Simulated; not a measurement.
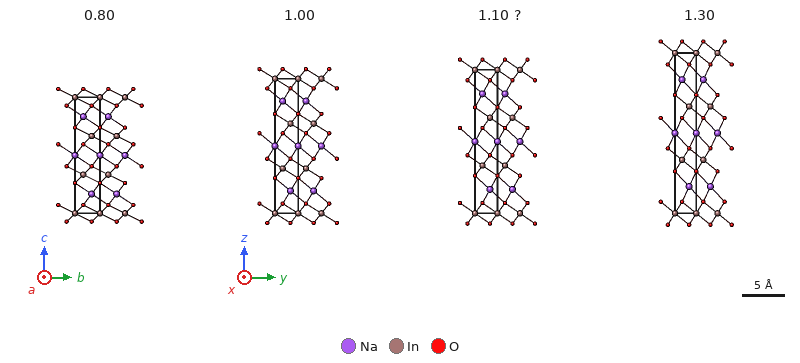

A scan of a crystal of NaInO2 (R-3m): the ratio of the cell's length along z to its lengths across, counted as 1 for the reference, is changed at fixed volume (a c/a path), with the atoms kept at their fractional coordinates. x, y and z are the Cartesian axes of the input. The picture is a ball-and-stick view of the conventional cell (3 times the calculation's cell), repeated 2 × 2 × 1 with one cell outlined, seen along the a axis. Lengths and directions refer to the drawn axes.

All numbers below come from DFT PBEsol, scalar-relativistic, plane waves, PAW. Set-up: plane-wave cutoff 420 eV; k-point mesh 12 × 12 × 12; occupations gaussian; smearing width 0.05 eV; no spin polarisation. Energies (free energies at the smearing named) are counted from the cell as listed in its source, which wasn't relaxed.

```tsv
axial ratio over its reference value	energy change (meV/atom)
0.80	148.2
0.85	85.8
0.92	26.1
0.96	7.3
1.00	0.0
1.05	6.8
1.10	?
1.20	127.9
1.30	285.4
```

Q: Estimate the missing energy from the other rows, and compare with the calculation.

A: A straight line between the two neighbours gives 47.2 meV/atom. A cubic through the four nearest rows (1.00, 1.05, 1.20, 1.30) gives, with Lagrange weights, (−0.3333)(0.0) + (1.0667)(6.8) + (0.3333)(127.9) + (−0.0667)(285.4) = 30.8 meV/atom. The calculation gives 30.8 meV/atom, so the cubic is right to the digits shown and the straight line 16.4 meV/atom too high, as the curve bends upwards here.

The whole profile:

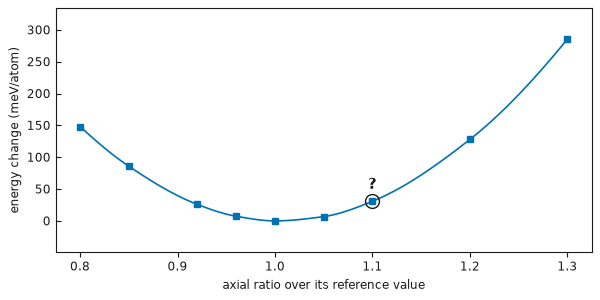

Timing: 9 of the runs behind this (PBEsol single point; inputs of 4 atoms) needed 3.2 to 3.5 s of wall time each (median 3.3 s), on one thread (processor not recorded). The program was a development build.
